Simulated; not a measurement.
System: MgO.

Space group P6_3mc; the calculation finds a residual pressure of about 3 GPa at this fixed cell. This isn't the usual form at ambient conditions. The cell comes from a database of computed structures, not from a measurement.

```yaml
crystal:
  lattice:
    - [3.30779, 0.00000, 0.00000]
    - [-1.65389, 2.86463, 0.00000]
    - [0.00000, 0.00000, 4.98288]
  atoms:
    - { symbol: Mg, position: [0.33333, 0.66667, 0.00216] }
    - { symbol: Mg, position: [0.66667, 0.33333, 0.50216] }
    - { symbol: O, position: [0.33333, 0.66667, 0.40244] }
    - { symbol: O, position: [0.66667, 0.33333, 0.90244] }
```

All numbers below come from DFT PBE, scalar-relativistic, plane waves, PAW.

Q: Which states lie at the band edges, or at the Fermi level if it is a metal?

A: It is gapped, with a Kohn–Sham gap of 3.5 eV on the k-point mesh.
- The top of the valence band: O 2p (over 95 %) by Löwdin projection on a minimal orbital set; in space O over 95 % and Mg little.
- The bottom of the conduction band: Mg 3s (65 %) and O 2s (30 %) by Löwdin projection on a minimal orbital set; in space O about 90 % and Mg about 10 %. The two measures disagree here: the projection uses a minimal set of atomic orbitals, while the spatial cells share out diffuse density by volume.

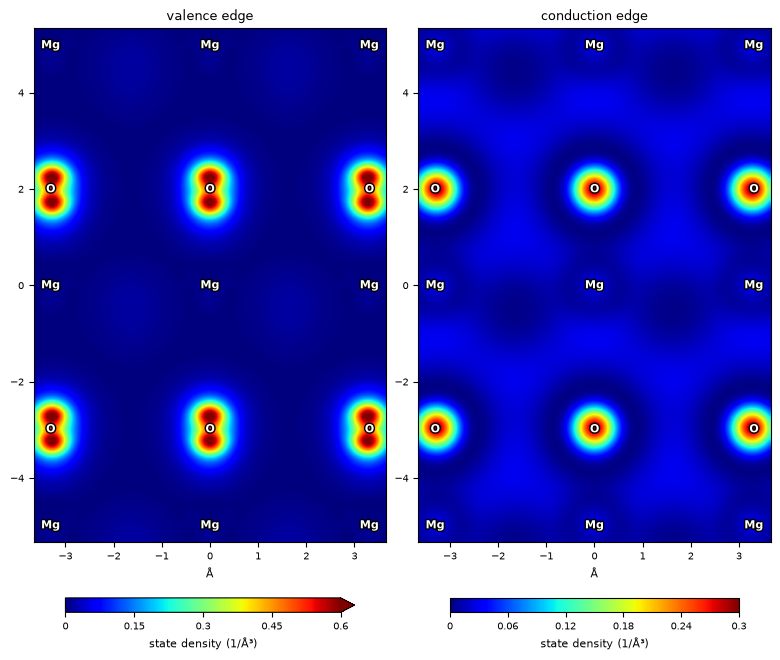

Computed densities of these states (windows −0.6 to 0.0 eV and +3.5 to +4.1 eV about the valence-band maximum) on the (010) plane of the conventional cell.

The plotted fields are those of the smooth pseudo-waves, so they aren't physical inside the PAW spheres.

Time and hardware: of two timed runs behind this (inputs of 4 atoms), the shorter needed 7.9 s of wall time and the longer 37 s, on one thread of Arm Neoverse V1. Launch command: `dft run input.yaml --threads 1 --pin off --max-ram 2560MiB --backend cpu --events-out ev --progress --plain --runs-dir out`. The hosts were shared, and the program was a development build.
